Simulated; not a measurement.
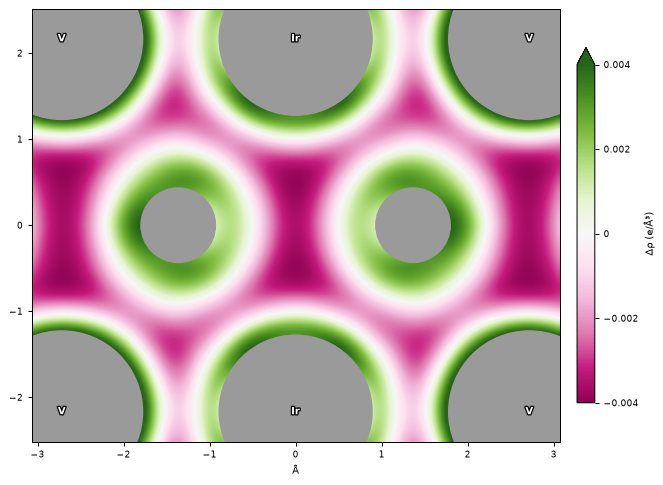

VIr3: difference of two self-consistent densities at the same geometry, ρ(LDA) − ρ(PBEsol), on the (100) plane of the conventional cell. Grey discs cover the cores, where the PAW densities can't be compared. Cores are masked to 0.9 Å (V) and 0.9 Å (Ir).

Space group P6_3/mmc; computed without spin polarisation. Spin-orbit coupling, left out here, splits and shifts the levels of such heavy elements, by tenths of an eV up to several eV. The cell comes from a database of computed structures, not from a measurement.

Both runs: unnamed code, scalar-relativistic, plane waves and PAW, same cutoff, k-points and PAW files (made with PBE).

How does the change of level move the electrons?

Against PBEsol, and outside the masked cores, the largest gain lies at the edge of the masked core of V, and the largest loss, 0.004 e/Å³, lies 1.6 Å from an iridium nucleus and 1.7 Å from a vanadium one.
- Bader charges are V +1.28 and Ir −0.43 e with PBEsol and V +1.23 and Ir −0.41 e with LDA. Among metals such charges hang on how the charge between the atoms is shared out.
- At this volume the pressure is −6 GPa with PBEsol and −12 GPa with LDA.

Run times: 63 s (LDA) and 73 s (base cell), on 2 threads of Arm Neoverse N1 (shared host).
